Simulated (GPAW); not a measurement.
# AlP (F-43m) in GPAW: convergence with plane-wave cutoff (eV)

Aim: find how far plane-wave cutoff (eV) must go before the results for AlP settle, at LDA. This setting moves, with any that are tied to it; all else stays.

Program: GPAW 26.7.0. These are calculated values, not measurements. Logs are shortened: lines on timing, memory, paths and dates and some standing lists are left out, and cuts for length are marked. The log counts tension as positive stress, the text compression.

### Step 1. Starting point

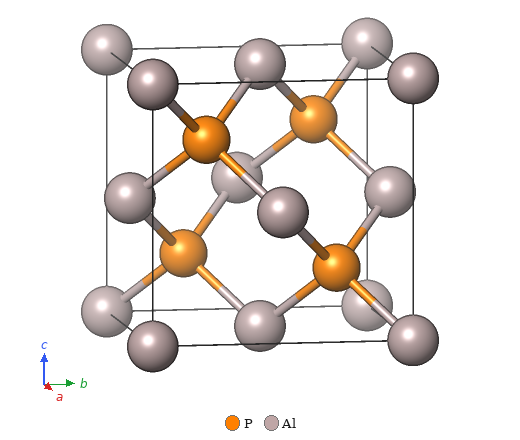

The structure, seen slightly off an axis (phosphorus orange, aluminium light grey).

### Step 2. With plane-wave cutoff (eV) 200

Input file run.py:

```python
from ase import Atoms
from ase.dft.bandgap import bandgap
from ase.io import write
from ase.units import GPa
from gpaw import GPAW, PW

atoms = Atoms(['P', 'Al'],
              cell=[[0.0, 2.7255, 2.7255],
                    [2.7255, 0.0, 2.7255],
                    [2.7255, 2.7255, 0.0]],
              scaled_positions=[[0.75, 0.75, 0.75],
                                [0.0, 0.0, 0.0]],
              pbc=True)

calc = GPAW(mode=PW(200),
            xc='LDA',
            kpts={'size': (8, 8, 8), 'gamma': True},
            occupations={'name': 'fermi-dirac', 'width': 0.05},
            nbands=11,
            convergence={'density': 1e-05, 'energy': 1e-05},
            maxiter=100,
            txt='gpaw.txt')
atoms.calc = calc
energy = atoms.get_potential_energy()
forces = atoms.get_forces()
stress = atoms.get_stress()
calc.write('gs.gpw')
write('result.traj', atoms)
print(f'Energy: {energy:.6f} eV')
print('Forces (eV/A):')
print(forces.round(4))
print('Stress (GPa):', (stress / GPa).round(3))
print('Fermi level:', round(calc.get_fermi_level(), 4), 'eV')
print(f'Gap: {bandgap(calc)[0]:.4f} eV, direct: {bandgap(calc, direct=True)[0]:.4f} eV')
```

Potentials or basis: the program's PAW data sets (release 1.2.1) made for this functional, pw.

The run is started by

```console
$ OMP_NUM_THREADS=1 python run.py
```

It took 2.6 s on 1 thread of Arm Neoverse V2, shared host; peak memory 0.12 GiB.

What came out:

```yaml
Free_energy: -11.3723 eV
Pressure: -0.7 GPa
Band_gap_on_the_k_mesh: 1.44 eV, indirect (least direct gap 3.16 eV)
```

### Step 3. With plane-wave cutoff (eV) 250

run.py: that of step 2 with these lines changed.

```diff
@@ -14,3 +14,3 @@
 
-calc = GPAW(mode=PW(200),
+calc = GPAW(mode=PW(250),
             xc='LDA',
```

Potentials or basis: the program's PAW data sets (release 1.2.1) made for this functional, pw.

The run is started by

```console
$ OMP_NUM_THREADS=1 python run.py
```

Run time: 2.9 s. Hardware: 1 thread of Arm Neoverse V2, shared host; peak memory 0.12 GiB.

What came out:

```
Free energy            : -11.3784 eV
Pressure               : -0.7 GPa
Band gap on the k mesh : 1.44 eV, indirect (least direct gap 3.16 eV)
```

### Step 4. With plane-wave cutoff (eV) 300

run.py: that of step 3 with these lines changed.

```diff
@@ -14,3 +14,3 @@
 
-calc = GPAW(mode=PW(250),
+calc = GPAW(mode=PW(300),
             xc='LDA',
```

The run is started by

```console
$ OMP_NUM_THREADS=1 python run.py
```

Run time: 3 s. Hardware: 1 thread of Arm Neoverse V2, shared host; peak memory 0.12 GiB.

What came out:

```yaml
Free_energy: -11.3836 eV
Pressure: -0.7 GPa
Band_gap_on_the_k_mesh: 1.44 eV, indirect (least direct gap 3.16 eV)
```

### Step 5. With plane-wave cutoff (eV) 350

run.py: that of step 4 with these lines changed.

```diff
@@ -14,3 +14,3 @@
 
-calc = GPAW(mode=PW(300),
+calc = GPAW(mode=PW(350),
             xc='LDA',
```

The run is started by

```console
$ OMP_NUM_THREADS=1 python run.py
```

Run time: 4.4 s. Hardware: 1 thread of Arm Neoverse V2, shared host; peak memory 0.12 GiB.

Results:

```yaml
Free_energy: -11.3868 eV
Pressure: -0.7 GPa
Band_gap_on_the_k_mesh: 1.44 eV, indirect (least direct gap 3.16 eV)
```

### Step 6. With plane-wave cutoff (eV) 400

run.py: that of step 5 with these lines changed.

```diff
@@ -14,3 +14,3 @@
 
-calc = GPAW(mode=PW(350),
+calc = GPAW(mode=PW(400),
             xc='LDA',
```

Potentials or basis: the program's PAW data sets (release 1.2.1) made for this functional, pw.

The run is started by

```console
$ OMP_NUM_THREADS=1 python run.py
```

It took 4.6 s on 1 thread of Arm Neoverse V2, shared host; peak memory 0.13 GiB.

Results:

| Quantity | Value |
| --- | --- |
| Free energy | -11.3882 eV |
| Pressure | -0.7 GPa |
| Band gap on the k mesh | 1.44 eV, indirect (least direct gap 3.16 eV) |

### Step 7. With plane-wave cutoff (eV) 500

run.py: that of step 6 with these lines changed.

```diff
@@ -14,3 +14,3 @@
 
-calc = GPAW(mode=PW(400),
+calc = GPAW(mode=PW(500),
             xc='LDA',
```

The run is started by

```console
$ OMP_NUM_THREADS=1 python run.py
```

Wall time 4.3 s (1 thread of Arm Neoverse V2, shared host); peak memory 0.13 GiB.

It converged, with:

| Item | Value |
| --- | --- |
| Free energy | -11.3889 eV |
| Pressure | -0.7 GPa |
| Band gap on the k mesh | 1.44 eV, indirect (least direct gap 3.16 eV) |

### Step 8. With plane-wave cutoff (eV) 600

run.py: that of step 7 with these lines changed.

```diff
@@ -14,3 +14,3 @@
 
-calc = GPAW(mode=PW(500),
+calc = GPAW(mode=PW(600),
             xc='LDA',
```

The run is started by

```console
$ OMP_NUM_THREADS=1 python run.py
```

It took 7.6 s on 1 thread of Arm Neoverse V2, shared host; peak memory 0.14 GiB.

Results (log left out):

```yaml
Free_energy: -11.3896 eV
Pressure: -0.7 GPa
Band_gap_on_the_k_mesh: 1.44 eV, indirect (least direct gap 3.16 eV)
```

### Step 9. With plane-wave cutoff (eV) 800

run.py: that of step 8 with these lines changed.

```diff
@@ -14,3 +14,3 @@
 
-calc = GPAW(mode=PW(600),
+calc = GPAW(mode=PW(800),
             xc='LDA',
```

Potentials or basis: the program's PAW data sets (release 1.2.1) made for this functional, pw.

The run is started by

```console
$ OMP_NUM_THREADS=1 python run.py
```

Wall time 11 s (1 thread of Arm Neoverse V2, shared host); peak memory 0.16 GiB.

The run converged. Its results:

```yaml
Free_energy: -11.3910 eV
Pressure: -0.7 GPa
Band_gap_on_the_k_mesh: 1.44 eV, indirect (least direct gap 3.15 eV)
```

### Step 10. With plane-wave cutoff (eV) 1000

run.py: that of step 9 with these lines changed.

```diff
@@ -14,3 +14,3 @@
 
-calc = GPAW(mode=PW(800),
+calc = GPAW(mode=PW(1000),
             xc='LDA',
```

Potentials or basis: the program's PAW data sets (release 1.2.1) made for this functional, pw.

The run is started by

```console
$ OMP_NUM_THREADS=1 python run.py
```

gpaw.txt:

```text
__  _  _
 | _ |_)|_||  |
 |__||  | ||/\| - 26.7.0

Input parameters:
  mode=PW(ecut=1000.0),
  convergence={'density': 1e-05, 'energy': 1e-05},
  kpts=MonkhorstPack(size=(8, 8, 8), gamma=True),
  maxiter=100,
  nbands=11,
  occupations=Occupations(name='fermi-dirac', width=0.05),
  xc=XC(name='LDA')

Diagonalizing LCAO Hamiltonian
Converting LCAO to pw mode

                    P

       Al

Atoms  # Å, Bohr magnetons
|   | symbol |        x |        y |        z |    initial magnetic moments |
|---|--------|----------|----------|----------|-----------------------------|
| 0 |      P | 4.088250 | 4.088250 | 4.088250 | ( 0.0000,  0.0000,  0.0000) |
| 1 |     Al | 0.000000 | 0.000000 | 0.000000 | ( 0.0000,  0.0000,  0.0000) |

Unit cell  # Å
| periodic |        x |        y |        z |  lengths |    angles |
|----------|----------|----------|----------|----------|-----------|
|      yes | 0.000000 | 2.725500 | 2.725500 | 3.854439 | 60.000000 |
|      yes | 2.725500 | 0.000000 | 2.725500 | 3.854439 | 60.000000 |
|      yes | 2.725500 | 2.725500 | 0.000000 | 3.854439 | 60.000000 |

Number of symmetries: 24
Symmetry operations  # r_c * U_cc + t_c -> r_c
|    | kind |            matrix            |
|----|------|------------------------------|
|  0 |  E   |  1, 0, 0,  0, 1, 0,  0, 0, 1 |
|  1 |  σ   |  1, 0, 0,  0, 0, 1,  0, 1, 0 |
|  2 |  σ   |  1, 0,-1,  0, 1,-1,  0, 0,-1 |
|  3 |  C3  |  1, 0,-1,  0, 0,-1,  0, 1,-1 |
|  4 |  C3  |  1,-1, 0,  0,-1, 1,  0,-1, 0 |
|  5 |  σ   |  1,-1, 0,  0,-1, 0,  0,-1, 1 |
|  6 |  σ   |  0, 1, 0,  1, 0, 0,  0, 0, 1 |
|  7 |  C3  |  0, 1, 0,  0, 0, 1,  1, 0, 0 |
|  8 |  C2  |  0, 1,-1,  1, 0,-1,  0, 0,-1 |
|  9 |  S4  |  0, 1,-1,  0, 0,-1,  1, 0,-1 |
| 10 |  C3  |  0, 0, 1,  1, 0, 0,  0, 1, 0 |
| 11 |  σ   |  0, 0, 1,  0, 1, 0,  1, 0, 0 |
| 12 |  S4  |  0, 0,-1,  1, 0,-1,  0, 1,-1 |
| 13 |  C3  |  0, 0,-1,  0, 1,-1,  1, 0,-1 |
| 14 |  S4  |  0,-1, 1,  1,-1, 0,  0,-1, 0 |
| 15 |  C2  |  0,-1, 1,  0,-1, 0,  1,-1, 0 |
| 16 |  C3  |  0,-1, 0,  1,-1, 0,  0,-1, 1 |
| 17 |  S4  |  0,-1, 0,  0,-1, 1,  1,-1, 0 |
| 18 |  S4  | -1, 1, 0, -1, 0, 1, -1, 0, 0 |
| 19 |  C3  | -1, 1, 0, -1, 0, 0, -1, 0, 1 |
| 20 |  C3  | -1, 0, 1, -1, 1, 0, -1, 0, 0 |
| 21 |  S4  | -1, 0, 1, -1, 0, 0, -1, 1, 0 |
| 22 |  σ   | -1, 0, 0, -1, 1, 0, -1, 0, 1 |
| 23 |  C2  | -1, 0, 0, -1, 0, 1, -1, 1, 0 |

BZ-sampling:
  Number of BZ points: 512
  Number of IBZ points: 29

  Monkhorst-Pack size: [8, 8, 8]
  Monkhorst-Pack shift: [0.0625, 0.0625, 0.0625]

K-points  # in reciprocal-cell coordinates
|     |                                coordinates |     weight |
|-----|--------------------------------------------|------------|
|   0 | (  0.00000000,   0.00000000,   0.00000000) | 0.00195312 |
|   1 | (  0.12500000,   0.12500000,   0.00000000) | 0.01171875 |
|   2 | (  0.12500000,   0.12500000,   0.12500000) | 0.01562500 |
|   3 | (  0.25000000,   0.12500000,   0.12500000) | 0.02343750 |
|   4 | (  0.25000000,   0.25000000,   0.00000000) | 0.01171875 |
|   5 | (  0.25000000,   0.25000000,   0.12500000) | 0.04687500 |
|   6 | (  0.25000000,   0.25000000,   0.25000000) | 0.01562500 |
|   7 | (  0.37500000,   0.25000000,  -0.37500000) | 0.04687500 |
|   8 | (  0.37500000,   0.25000000,   0.12500000) | 0.04687500 |
|   9 | (  0.37500000,   0.25000000,   0.25000000) | 0.04687500 |
| ... |                                            |            |
|  28 | (  0.50000000,   0.50000000,   0.50000000) | 0.00781250 |

Plane wave coefficients: 2936
Cutoff: 1000.0 eV

Spin-components: 1 (collinear spins)
Bands:           11
Projectors:      10
Spin-degeneracy: 2
Datatype:        complex128

Parallelization:
  kpt:    1
  domain: 1
  band:   1

Density:
  Valence electrons: 8.0
  Components: 1
  Grid points: [30 30 30]
  Charge: 0.0  # |e|

Potential:
  Grid points: [30 30 30]

species:
  P:
    name:    Phosphorus
    Z:       15.0
    valence: 5
    core:    10
    charge:  0.0  # [|e|]
    compensation charges:
      type: gauss
      rc: 0.30  # [Å]
      lmax: 2
    cutoffs:
      filter: 1.69  # [Å]
      core: 1.81  # [Å]
    projectors
    | kind |    occ | energy [eV] | rcut [Å] |
    |------|--------|-------------|----------|
    |   3s |  2.000 |     -14.015 |    0.953 |
    |   3p |  3.000 |      -5.596 |    0.953 |
    |    s |        |      13.197 |    0.953 |
    |    p |        |      21.615 |    0.953 |
    |    d |        |       0.000 |    0.953 |

    Using partial waves for P as LCAO basis

  Al:
    name:    Aluminium
    Z:       13.0
    valence: 3
    core:    10
    charge:  0.0  # [|e|]
    compensation charges:
      type: gauss
      rc: 0.34  # [Å]
      lmax: 2
    cutoffs:
      filter: 1.91  # [Å]
      core: 2.36  # [Å]
    projectors
    | kind |    occ | energy [eV] | rcut [Å] |
    |------|--------|-------------|----------|
    |   3s |  2.000 |      -7.830 |    1.085 |
    |   3p |  1.000 |      -2.783 |    1.085 |
    |    s |        |      19.382 |    1.085 |
    |    p |        |      24.428 |    1.085 |
    |    d |        |       0.000 |    1.085 |

    Using partial waves for Al as LCAO basis

Reference energy: -15851.027115  # eV

eigensolver:
  PPCG
  Converge bands: occupied
  niter=2

density mixing:
  MSR1-Mixer
  Pratt-step length: 0.05
  Maximum mixing coefficient: 0.75
  Old densities: 10
  SVD Regularization: 0.005
  Good broyden scale: 1.0
  Trust region scale: 1.0
  Backstep threshold: 4.0
  History deletion threshold: 6.0
  Fourier metric: weight=20.0, sigma=0.015

occupation numbers:
  Fermi-Dirac:
    width: 0.0500  # eV

poisson solver:
  ecut: 8000.0  # eV

xc functional:
  name: None

convergence criteria:
- Maximum integral of absolute [dens]ity change: 1e-05 electrons / valence electron
- Maximum [total energy] change in last 3 cyles: 1e-05 eV / valence electron
- Maximum integral of absolute [eigenst]ate change: 4e-08 eV^2 / valence electron
maximum number of iterations: 100

SCF iterations
|iter     | |      energy | eigst |  dens |
|---------|-|-------------|-------|-------|
|iter:   1| |  -11.707039 | -0.18 |       |
|iter:   2| |  -11.652625 | -2.30 | -0.77 |
|iter:   3| |  -11.393450 | -1.77 | -0.81 |
|iter:   4| |  -11.391331 | -3.37 | -1.52 |
|iter:   5| |  -11.391305 | -4.49 | -2.11 |
|iter:   6| |  -11.391317c| -5.91 | -2.75 |
|iter:   7| |  -11.391318c| -7.46c| -3.70 |
|iter:   8| |  -11.391318c| -7.64c| -4.17 |
|iter:   9| |  -11.391318c| -8.82c| -5.44c|

Converged in 9 steps
Energy contributions relative to reference atoms: (reference = -15851.027115)

Energy contributions:
  Kinetic:          15.110730
  Coulomb:         -13.301664
  Zero:             -0.018334
  External:          0.000000
  Xc:              -13.182049
  Entropy:          -0.000000
  Spinorbit:         0.000000
  ----------------------------
  Free energy:     -11.391318
  Extrapolated:    -11.391318

dipole moment: (-6.465786, -6.465786, -6.465786)  # |e|*Ang

Fermi level: 4.848
Eigenvalues  # (at kpt = [0.000, 0.000, 0.000])
| band index |      eig [eV] | occ [0-2] |
|------------|---------------|-----------|
|          0 |        -7.424 |     2.000 |
|          1 |         4.120 |     2.000 |
|          2 |         4.120 |     2.000 |
|          3 |         4.120 |     2.000 |
|          4 |         7.275 |     0.000 |
|          5 |         8.600 |     0.000 |
|          6 |         8.600 |     0.000 |
|          7 |         8.600 |     0.000 |
|          8 |        12.912 |     0.000 |
|          9 |        12.912 |     0.000 |
|         10 |        14.158 |     0.000 |

Gap: 1.436 eV
Transition (v -> c):
  (s=0, k=0, n=3, [0.00, 0.00, 0.00]) -> (s=0, k=24, n=4, [0.50, 0.50, 0.00])
Direct/indirect transitions are different
Direct gap: 3.155 eV
Transition at: (s=0, k=0, n=3, [0.00, 0.00, 0.00])

Forces  # eV/Ang
|        x |        y |        z |
|----------|----------|----------|
| -0.00000 | -0.00000 | -0.00000 |  # P    0
| -0.00000 | -0.00000 |  0.00000 |  # Al   1

Stress tensor  # eV/Ang^3
|         x |         y |         z |
|-----------|-----------|-----------|
|  0.004163 | -0.000000 | -0.000000 |
| -0.000000 |  0.004163 |  0.000000 |
| -0.000000 |  0.000000 |  0.004163 |

# Writing to gs.gpw (mode='')
```

stdout:

```text
Energy: -11.391318 eV
Forces (eV/A):
[[-0. -0. -0.]
 [-0. -0.  0.]]
Stress (GPa): [ 0.667  0.667  0.667  0.    -0.    -0.   ]
Fermi level: 4.8482 eV
Gap: 1.4364 eV, direct: 3.1545 eV
```

Run time: 14 s. Hardware: 1 thread of Arm Neoverse V2, shared host; peak memory 0.18 GiB.

What came out:

* Free energy: -11.3913 eV
* Pressure: -0.7 GPa
* Band gap on the k mesh: 1.44 eV, indirect (least direct gap 3.15 eV)

### Step 11. Summary

```tsv
plane-wave cutoff (eV)	energy less the tightest run, at zero smearing (meV/atom)	pressure (GPa)	SCF cycles	CPU time (s)	peak memory (GiB)
200	9.50	-0.70	9	2.6	0.12
250	6.48	-0.70	9	2.9	0.12
300	3.85	-0.72	9	3	0.12
350	2.25	-0.70	9	4.4	0.12
400	1.58	-0.68	9	4.6	0.13
500	1.23	-0.67	9	4.3	0.13
600	0.85	-0.68	9	7.6	0.14
800	0.17	-0.67	9	11	0.16
1000	0.00	-0.67	9	14	0.18
```

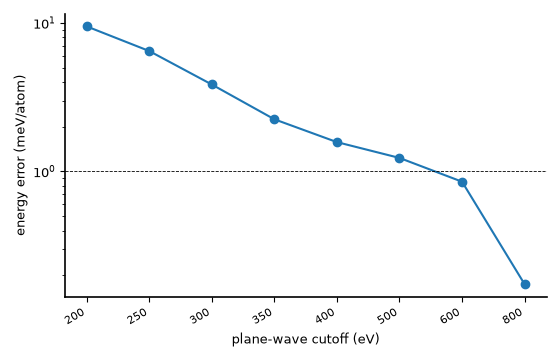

Size of the energy error against the tightest run, which is left out; errors under 0.01 meV/atom are drawn at 0.01, and the dashed line marks 1 meV/atom.

Against the tightest run, the energy stays within 1 meV/atom from 600 on; the pressure stays within 0.1 GPa from 200 on. The tightest run that finished is the yardstick and may itself not be fully converged.
